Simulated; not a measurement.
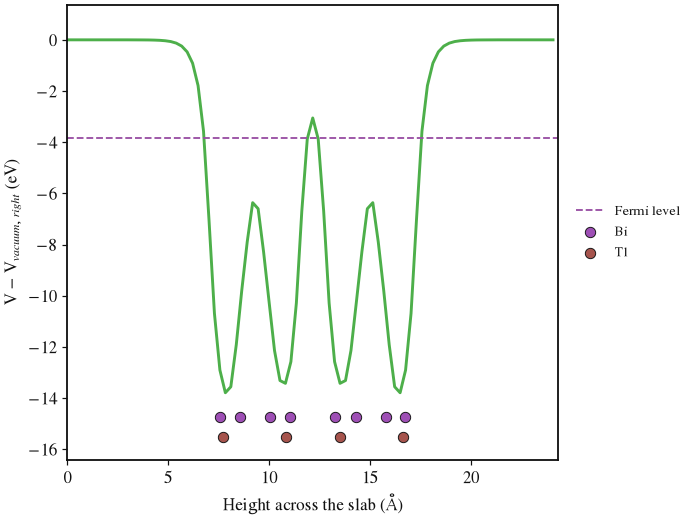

Plane-averaged electrostatic potential energy of an electron across the slab; circles at the bottom mark the heights of the atoms.

System: a (101) slab cut from TlBi$_{2}$ (P6/mmm), ended by Bi planes, 12 atoms in the cell.

DFT PBE, scalar-relativistic, plane waves, PAW, no spin polarisation, 7×6×1 k mesh, 420 eV cutoff, Gaussian smearing of 0.1 eV.

### What is the work function?

The work function is 3.82 eV, the same on both faces. The two vacuum levels agree, so the slab has no net dipole along its normal.

### How thick are slab and vacuum?

The outermost atoms are 9.1 Å apart, which leaves 15.2 Å of vacuum in a cell 24.4 Å high.

Spin-orbit coupling is left out, which matters for Bi and Tl.

The PBE single point behind this (12 atoms in its input) took 6.4 min on 4 threads of Arm Neoverse V2, with a peak memory of 4.6 GiB. The host was shared, and the program was a development build.
